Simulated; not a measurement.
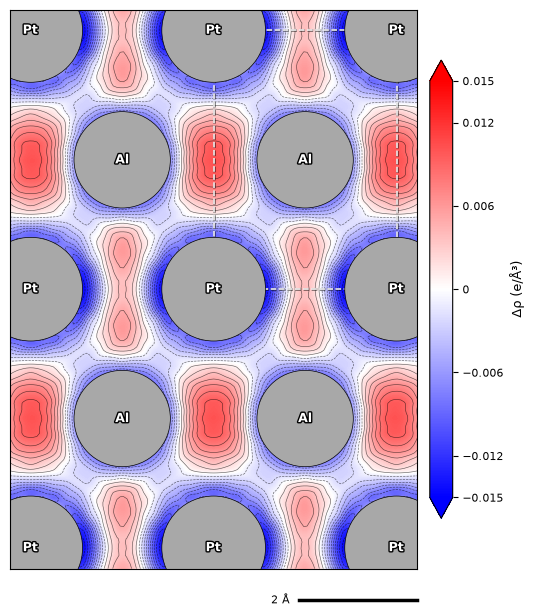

AlPt. Difference of the valence pseudo-densities of two functionals at the same geometry, on the (011̄) plane of the calculation cell: r2SCANH less B3LYP.

Space group Pm-3m; a cell that goes back to a database of computed crystals (as listed there, or changed since), not necessarily the ambient phase.

Both computed with an electronic-structure code (plane waves, PAW), on the same k-point mesh. Grey discs cover the atomic cores.

Question: Where does the change of functional move the electrons?

Answer: Against B3LYP, r2SCANH gives less density around Pt (−0.007 e/Å³ on average at 1.0 Å from the nucleus).

Of two timed runs behind this, the shorter took 10 s of wall time and the longer 12 s, on one NVIDIA H100 GPU, with 2 threads of AMD EPYC 7R13 (Zen 3). Shared hosts; development build.
